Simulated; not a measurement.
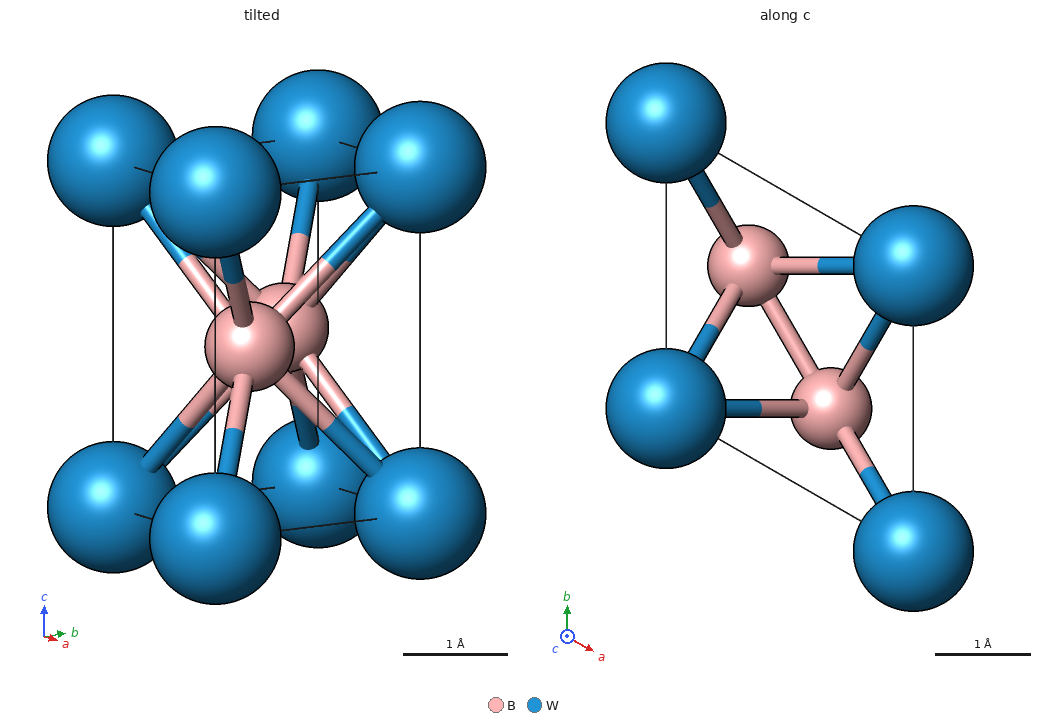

Drawn in the ball-and-stick manner and seen slightly off an axis and along the c axis. The conventional unit cell is outlined; an atom on or near a face, edge or corner is repeated at each equivalent position.

B2W, AlB₂ type, space group P6/mmm (No. 191), a = 3.020 Å, b = 3.020 Å, c = 3.366 Å, α = 90.00°, β = 90.00°, γ = 120.00°. Provenance: a structure as deposited in the Crystallography Open Database. Earlier steps of the study may have refined or changed the cell and positions. It was the input of a calculation with the program.

This one geometry was computed with an electronic-structure code (DFT, plane waves, PAW) at four levels of theory: r2SCAN, PBE with spin-orbit coupling, PBEsol and PBE.

> Which level gives the highest pressure at this volume, and what does that say about its equilibrium volume?

Highest: PBE with spin-orbit coupling (0.0 GPa) and PBE (0.0 GPa), which points to the largest equilibrium volume. Lowest, with the smallest volume: PBEsol (-6.7 GPa). Levels within 0.5 GPa of each other can't be told apart.

> How does the band gap change with the level of theory?

All levels give a metal.

> Collect the results in a table.

| level | cutoff (eV) | k-mesh of the run's cell | gap (eV) | pressure (GPa) |
| --- | --- | --- | --- | --- |
| r2SCAN | 500 | 18×18×12 | metal | -4.4 |
| PBE with spin-orbit coupling | 420 | 18×18×12 | metal | 0.0 |
| PBEsol | 420 | 18×18×12 | metal | -6.7 |
| PBE | 420 | 18×18×12 | metal | 0.0 |

Gaps are taken on the k-mesh, the band path or extra points of each run.

Wall time of the runs with 3 atoms in the input: PBEsol single point, 45 s; PBE single point, 45 s; PBE single point with spin-orbit coupling, 57 s; r2SCAN single point, 65 s. They ran on one thread of Arm Neoverse V1. Launch command: `dft run input.yaml --threads 1 --pin off --max-ram 2560MiB --backend cpu --events-out ev --progress --plain --runs-dir out`. Each time covers all that its run computed. The hosts were shared, and the program was a development build.
